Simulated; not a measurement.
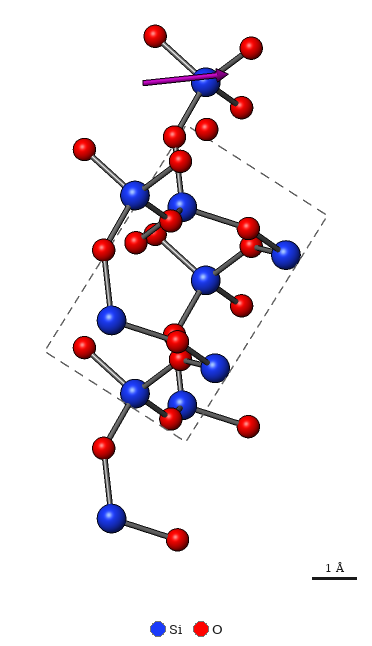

Solid SiO$_{2}$ (P3_221): the crystal above a cut along the (0 0 1) plane of the conventional cell (between a plane of Si below and one of O above, 0.61 Å apart) is slid rigidly by fractions of an in-plane lattice vector 4.92 Å long (a generalised stacking fault). One cut stands in each cell, which starts 10.8 Å high; nothing is relaxed, and the dashed outline marks the cut, the arrow on top the direction of slip. The picture shows the perfect crystal around the cut (dashed). A ball-and-stick model of the layers on both sides of the cut, seen obliquely from above.

Theory: DFT PBE+D3(BJ), scalar-relativistic, plane waves, PAW. (plane-wave cutoff 420 eV; k-point mesh 5 × 5 × 2; occupations gaussian; smearing width 0.05 eV; no spin polarisation). Energies (free energies at the smearing named) are counted from the relaxed crystal.

```
CELL_PARAMETERS angstrom
-4.91528 0.00000 0.00000
-2.45764 -4.25676 0.00000
0.00000 0.00000 10.84417
ATOMIC_POSITIONS crystal
Si 0.53388 0.00000 0.33333
Si 0.53388 0.00000 0.83333
Si 0.46612 0.53388 0.16667
Si 0.46612 0.53388 0.66667
Si 0.00000 0.46612 0.50000
Si 0.00000 0.46612 0.00000
O 0.13616 0.58985 0.11011
O 0.13616 0.58985 0.61011
O 0.27398 0.13616 0.44345
O 0.27398 0.13616 0.94345
O 0.58985 0.27398 0.27678
O 0.58985 0.27398 0.77678
O 0.86384 0.72602 0.38989
O 0.86384 0.72602 0.88989
O 0.72602 0.41015 0.05655
O 0.72602 0.41015 0.55655
O 0.41015 0.86384 0.22322
O 0.41015 0.86384 0.72322
```

Question: Predict the energy profile (the slip: 0.00, 0.10, 0.20, 0.30, 0.40, 0.50, 0.90, 1.00).

Answer:
```
slip (fraction of the lattice vector)  γ (mJ/m²)
                                 0.00          0
                                 0.10       2254
                                 0.20       5146
                                 0.30       4767
                                 0.40       5297
                                 0.50      13782
                                 0.90       6397
                                 1.00          0
```

Points that are alike by symmetry were computed once.

The curve starts and ends at zero, since a full lattice vector restores the crystal. Its highest computed point is 13782 mJ/m² at slip 0.50. The points are too sparse to place its extrema closely. Relaxation across the fault would lower the values.

Run times: 7 of the runs behind this (PBE+D3(BJ) single point; inputs of 18 atoms) took 7.4 to 23 s of wall time each (median 15 s), on 2 threads of Intel Xeon at 2.7 GHz. Launch command: `dft run input.yaml --threads 2 --pin off --max-ram 5120MiB --backend cpu --events-out ev --progress --plain --runs-dir out`. The hosts were shared, and the program was a development build.
